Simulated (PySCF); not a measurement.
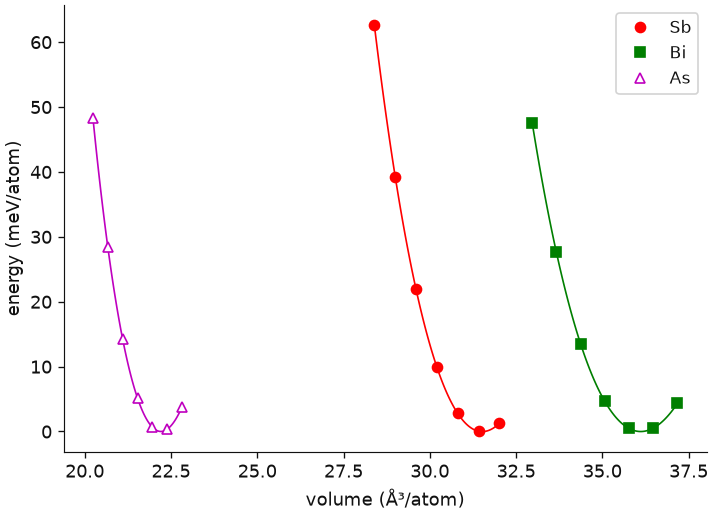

Caption: Energy against volume, with one curve for each element, for As, Bi and Sb (all in space group R-3m (No. 166)).

Settings that differ: Sb: k mesh 6×6×6; Bi: k mesh 7×7×7; As: k mesh 7×7×7.

The fitted equilibrium volumes, smallest first, are As 22.208, Sb 31.520, Bi 36.113 Å³/atom. The fitted bulk moduli, smallest first, are Bi 46.9, Sb 53.9, As 75.3 GPa.

Calculation (PySCF 2.14.0): periodic DFT in Gaussian orbitals, no spin polarisation; energies at scaled volumes of the given cell, shape and fractions fixed, counted from the fit's minimum, third-order Birch-Murnaghan fit. Level: PBEsol.

- occupations: Fermi–Dirac
- smearing width: 0.05 eV
- potentials: DZVP MOLOPT SR/GTH PBE
- density cutoff: 50 Ha

Limits of the calculation: spin-orbit coupling left out, heavy elements (Bi); the atomic fractions, and in a volume scan the shape, are frozen while scaling, which makes layered, chain and framework solids too stiff.

Time and hardware: 3 timed runs behind this (inputs of 2 atoms) needed 8.1 to 12 min of wall time each, on 4 threads of Arm Neoverse V1 or Intel Xeon at 2.5 GHz (Skylake/Cascade Lake). The hosts were shared, so the times are rough.
